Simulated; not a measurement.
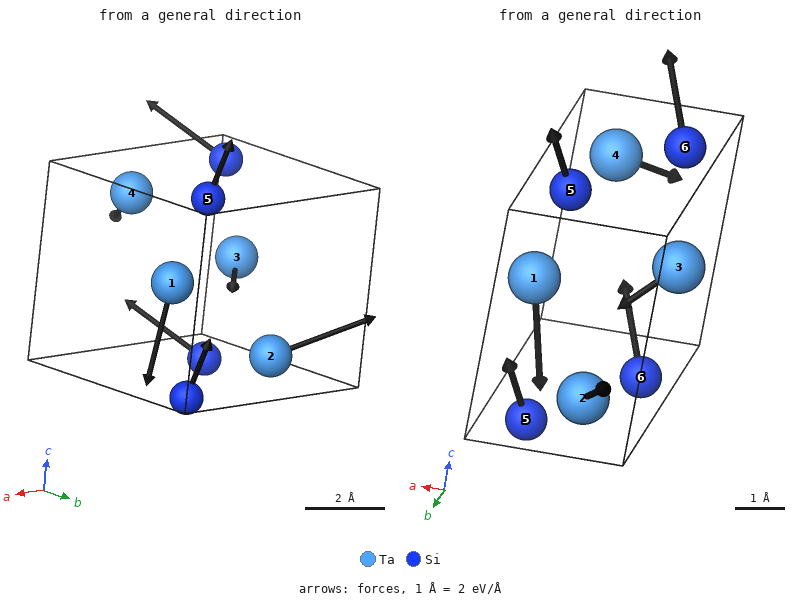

Crystal structure, spheres-only style, seen from two general directions. Atoms at the boundary of the cell (the run's own, in a reduced setting) (the box) are drawn once for each face, edge or corner they touch. The arrows are the computed forces on the atoms.

System: Ta₂Si. All computed values are from DFT r2SCAN, scalar-relativistic, plane waves, PAW. Settings: a plane-wave cutoff of 500 eV, k-points about 0.13 Å⁻¹ apart, Gaussian smearing of 0.15 eV, no spin polarisation.

Could this be the end point of a relaxation?

No. The atoms still feel forces of up to about 4.8 eV/Å, far above a usual threshold of 0.01 to 0.03 eV/Å.

Give the mean magnitude of the force by element.

Mean magnitudes: about Ta 3.5 eV/Å, Si 3.5 eV/Å.

Its origin is a structure listed in the Materials Project. The cell was then strained or its atoms displaced on purpose. The program was used for an electronic-structure calculation on it.

Time and hardware: the r2SCAN single point behind this (6 atoms in its input) needed 2.2 min on 2 threads of virtual AMD Turin (Zen 5), with a peak memory of 2.8 GiB. The host was shared with other jobs. The program was a development build.
